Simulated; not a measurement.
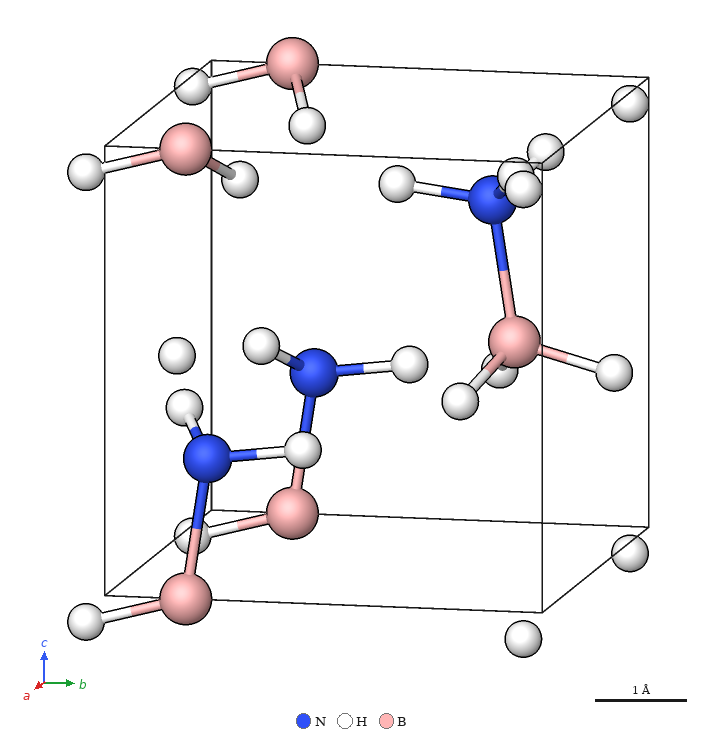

Drawn in the ball-and-stick manner and seen slightly off an axis. The frame is the conventional unit cell; atoms at its boundary are shown with their periodic copies. Some atoms of the next cells are drawn as well.

Cell dimensions are a = 5.47 Å, b = 4.95 Å, c = 5.05 Å, α = 90.00°, β = 90.00°, γ = 90.00°.

The composition is BH6N.

Q: Name the space group.

A: Pmn2_1 (No. 31).

Q: To which atoms is each B bonded?

A: Three H and one N in a distorted tetrahedral arrangement (about 1.2 Å to H, 1.6 Å to N).

Q: What is the coordination of N?

A: Three H and one B in a distorted tetrahedral arrangement (about 1.0 to 1.1 Å to H, 1.6 Å to B).

Q: How do the bonded atoms link up through the crystal?

A: The bonds build separate BH6N groups.

The picture shows a measured structure from the Crystallography Open Database, scaled to 104.0 % of the listed volume; the geometry isn't optimised. It went into a calculation with the program.

Timing: the run behind this (16 atoms in its input) took 8.9 s (wall time) on one thread (processor not recorded). Launch command: `dft run input.yaml --threads 1 --pin off --max-ram 2560MiB --backend cpu --events-out ev --progress --plain --runs-dir out`. The program was a development build.
